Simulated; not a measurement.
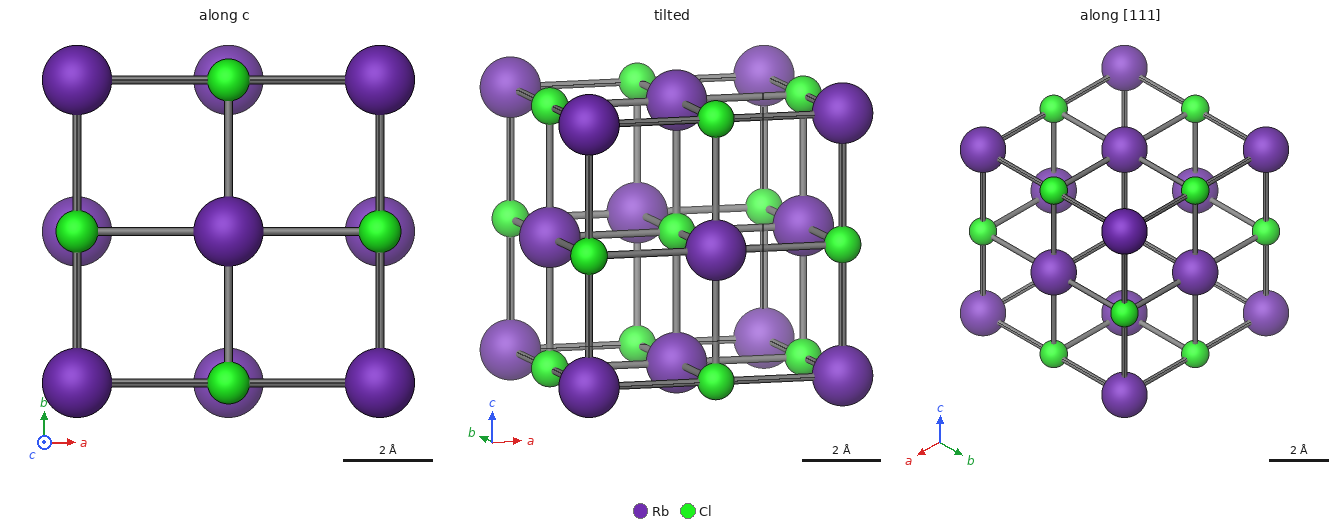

The figure gives a ball-and-stick picture of the atoms, viewed along the c axis, slightly off an axis and along [111]. The lines enclose the conventional unit cell; boundary atoms appear with their images. Cell: a = 6.830 Å, b = 6.830 Å, c = 6.830 Å, α = 90.00°, β = 90.00°, γ = 90.00°.

State composition, symmetry and coordination.

- Chemical formula RbCl.
- The lattice is face-centred cubic and the space group Fm-3m (No. 225).
- Type of structure: rock salt (NaCl type).
- Content of the cell: 4 Rb, 4 Cl (Z = 4).
- The Rb atoms are each bonded to six Cl in an octahedral arrangement at about 3.4 Å. The coordination shell of Cl holds six Rb in an octahedral arrangement at about 3.4 Å.
- The bonds build a three-dimensional framework.

The model was built from a structure based on an entry of the Crystallography Open Database. The cell was then strained or its atoms displaced on purpose. The program was used for an electronic-structure calculation on it.

Run time: the PBE single point behind this (2 atoms in its input) took 1.3 s on one thread of Arm Neoverse V1. The command was `dft run input.yaml --threads 1 --pin off --max-ram 2560MiB --backend cpu --events-out ev --progress --plain --runs-dir out`. The host was shared, so the time is rough. The program was a development build.
